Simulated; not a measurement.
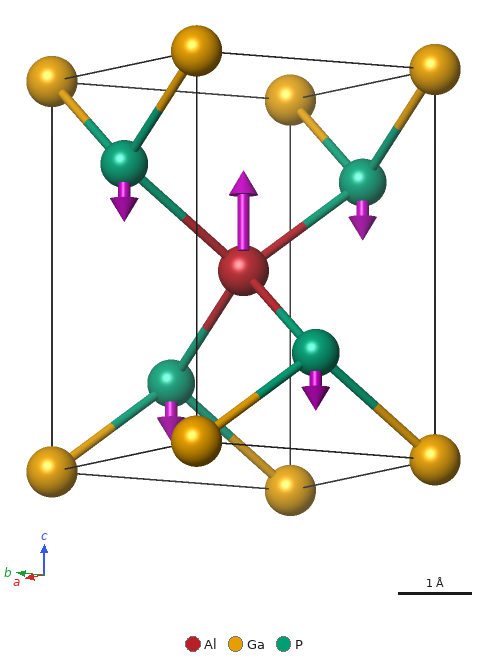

Normal modes of a crystal of AlGaP2, space group P-4m2 (No. 115), at the zone centre. The optical levels lie at 118 (×2), 293, 342 (×2), 352, 428, 433 (×2) cm⁻¹. One mode is drawn. The purple arrows are the displacements of the atoms (eigenvector over the root of the mass), of arbitrary overall length and sign. A ball-and-stick model of the cell of the calculation, seen from a free direction.

Method: DFT PBEsol, scalar-relativistic, plane waves, PAW. (plane-wave cutoff 420 eV; k-point mesh 8 × 8 × 6; occupations gaussian; smearing width 0.05 eV; no spin polarisation)

Frequencies are those without the non-analytic (LO–TO) term.

To which level does it belong?

Answer. The level at 428 cm⁻¹. This is the B₂ mode, optical level 5 of 6, counted from below, infrared- and Raman-active by symmetry. The Ga atoms hardly move; the Al sublattice moves against the P sublattice, along c; the kinetic energy is shared as Al 65 %, P 35 %.

Cost: the PBEsol phonon run behind this took 66 s of wall time on 2 threads of Intel Xeon Platinum 8259CL (Skylake/Cascade Lake), with a peak memory of 0.69 GiB. The host was shared, and the program was a development build.
